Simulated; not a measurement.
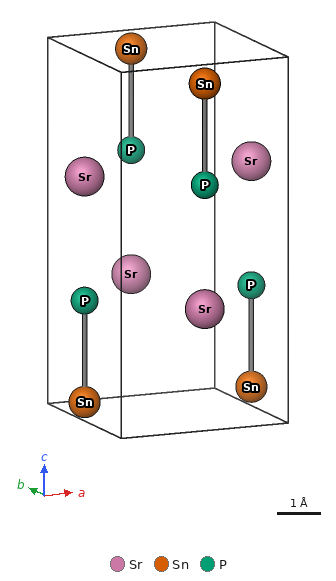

Lattice vibrations of a crystal of SrSnP, at the zone centre. The picture is a ball-and-stick view of the cell of the calculation, seen slightly off an axis. Only the shorter bonds are drawn.

Theory: DFT PBEsol, scalar-relativistic, plane waves, PAW. Settings: plane-wave cutoff 420 eV; k-point mesh 8 × 8 × 4; occupations fermi dirac; smearing width 0.15 eV; no spin polarisation.

The frequencies depend somewhat on the k-mesh and the smearing.

> Give the spectrum at this point.

The calculation's cell holds 6 atoms, so there are 15 optical modes, in 10 levels. The optical modes span 2E_u + 3E_g + 3A₁g + 2A₂u. No level is unstable.

| level | symmetry | frequency (cm⁻¹) | activity |
| --- | --- | --- | --- |
| 1 | E_u | 48 | infrared-active |
| 2 | E_g | 56 | Raman-active |
| 3 | A₁g | 91 | Raman-active |
| 4 | E_g | 98 | Raman-active |
| 5 | A₂u | 115 | infrared-active |
| 6 | A₁g | 134 | Raman-active |
| 7 | E_u | 205 | infrared-active |
| 8 | E_g | 211 | Raman-active |
| 9 | A₂u | 319 | infrared-active |
| 10 | A₁g | 344 | Raman-active |

In this calculation the crystal has no gap, so free carriers would screen its infrared response.

The displacement patterns (one member of each degenerate set), 6 of the levels:

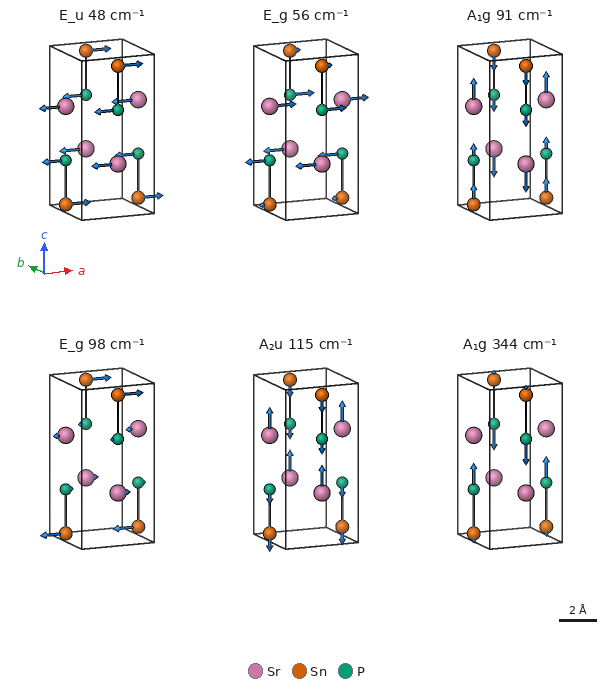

The PBEsol phonon run behind this took 2.1 min of wall time on 2 threads of Arm Neoverse V2, with a peak memory of 1.7 GiB. The command was `dft run input.yaml --threads 2 --pin off --max-ram 7168MiB --backend cpu --events-out ev --progress --plain --runs-dir out`. The host was shared with other jobs. The program was a development build.
